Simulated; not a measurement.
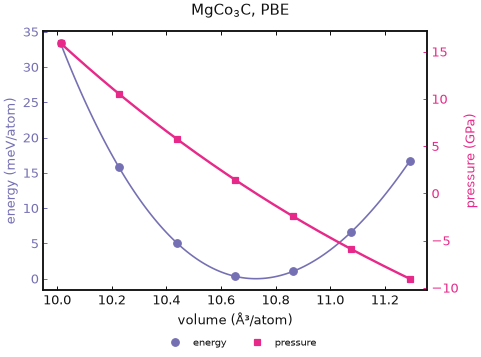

The plot gives the computed energy and pressure against volume for MgCo₃C, space group Pm-3m (No. 221).

Cell as given: a = 3.762 Å, b = 3.762 Å, c = 3.762 Å, α = 90.00°, β = 90.00°, γ = 90.00°; 5 atoms.

Computed with an electronic-structure code: plane-wave DFT, collinear spins; energies at scaled volumes of the given cell, shape and fractions fixed, counted from the fit's minimum, third-order Birch-Murnaghan fit. Level: PBE, collinear spin.

k mesh 7×7×7; occupations Fermi–Dirac; smearing width 0.05 eV; potentials built-in PAW; wave cutoff 420 eV; density cutoff 1680 eV.

Give the values behind the plot as a table.

| volume (Å³/atom) | energy (meV/atom) | pressure (GPa) |
| --- | --- | --- |
| 10.01 | 33.39 | 15.91 |
| 10.23 | 15.86 | 10.56 |
| 10.44 | 5.06 | 5.76 |
| 10.65 | 0.35 | 1.44 |
| 10.86 | 1.05 | −2.44 |
| 11.08 | 6.64 | −5.91 |
| 11.29 | 16.63 | −9.03 |

Run time: the PBE equation of state behind this (5 atoms in its input) took 45 s of wall time on 2 threads of Arm Neoverse V2. The host was shared, so the time is rough. The program was a development build.
